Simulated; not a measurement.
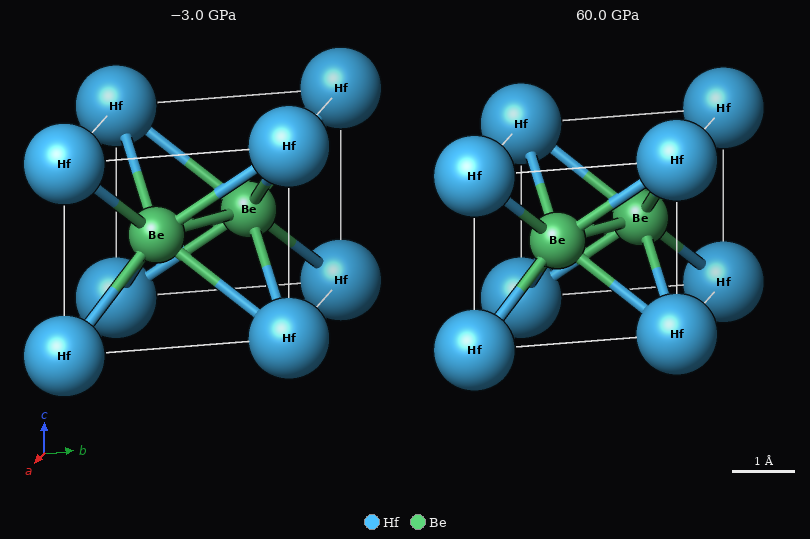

A crystal of HfBe₂ (set up in P6/mmm), relaxed (cell and atoms) at several target pressures. The picture shows the first and the last member. The picture is a ball-and-stick view of the cell of the calculation, seen slightly off an axis.

Computed with an electronic-structure code: DFT PBE, scalar-relativistic, plane waves, PAW. Settings: plane-wave cutoff 420 eV; k-point mesh 12 × 12 × 14 at −3.0 to 15.0, 15 × 15 × 14 at 30.0 and 60.0 GPa; occupations gaussian; smearing width 0.1 eV; no spin polarisation; cell and atoms relaxed; force threshold 0.008 eV/Å.

```
pressure (GPa)  volume (Å³/atom)  a (Å)  c (Å)
          −3.0            13.453  3.809  3.213
           0.0            13.126  3.776  3.188
           3.0                 ?      ?      ?
           8.0            12.398  3.702  3.134
          15.0            11.888  3.649  3.094
          30.0            11.042  3.561  3.017
          60.0             9.888  3.430  2.911
```

### Fill in the missing row.

Murnaghan's form V = V₀(1 + B′P/B₀)^(−1/B′), with V₀ = 13.126 Å³ from the row at zero pressure, fits the other rows with B₀ = 128 GPa and B′ = 3.30 (largest miss 0.008 Å³). At 3.0 GPa it gives 13.126 × (1 + 3.30 × 3.0/128)^(−1/3.30) = 12.833 Å³ per atom. The calculation gives 12.831 Å³/atom (a = 3.747 Å, c = 3.166 Å). The estimate is 0.002 Å³/atom too high. From the first member to the last: Hf–Hf 3.809 → 3.430 Å, Hf–Hf 3.213 → 2.911 Å, Be–Hf 2.723 → 2.458 Å.

The whole series:

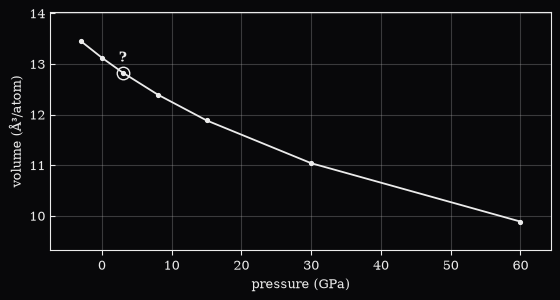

Cost: 7 of the runs behind this (inputs of 3 atoms) took 16 to 26 s of wall time each (median 19 s), on one thread (processor not recorded). Of these: PBE cell relaxation, 20 s. The program was a development build.
